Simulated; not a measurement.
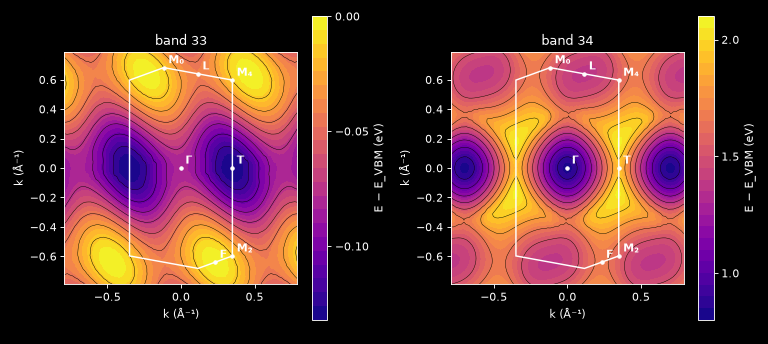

Two bands of K$_{4}$HgP$_{2}$ (R-3m) over the plane through Γ, T and L: the highest mostly filled and the lowest mostly empty one.

Level of theory: DFT LDA, scalar-relativistic, plane waves, PAW; levels and slopes on a dense k mesh at the converged density. No spin polarisation. The levels come from a k mesh of 18×18×18 points. Cell and positions as given, without relaxation.

Q: Give both levels and their distance at the named points.

A:
| point | lower band (eV) | upper band (eV) | distance (eV) |
| --- | --- | --- | --- |
| Γ | −0.08 | 0.82 | 0.91 |
| T | −0.13 | 1.91 | 2.04 |
| L | −0.04 | 1.38 | 1.42 |
| F | 0.00 | 1.67 | 1.67 |

Q: Where are the band edges of the whole zone?

A: The valence band has three equivalent maxima at F, principal masses 0.96, 3.48 and 9.18 mₑ; the conduction band has one minimum at Γ, principal masses 0.23, 0.30 and 0.30 mₑ. The gap is indirect, 0.82 eV at this level of theory, which underestimates gaps and can reorder valleys that lie close.

Spin-orbit coupling, left out here, can change the gap, its kind, the place of the band edges and the masses, since the compound holds Hg.

Run time: the run behind this (7 atoms in its input) took 6.2 min (wall time) on 2 threads of Arm Neoverse N1, with a peak memory of 2.4 GiB. The command was `dft run input.yaml --threads 2 --pin off --max-ram 5120MiB --backend cpu --events-out ev --progress --plain --runs-dir out`. The host was shared, and the program was a development build.
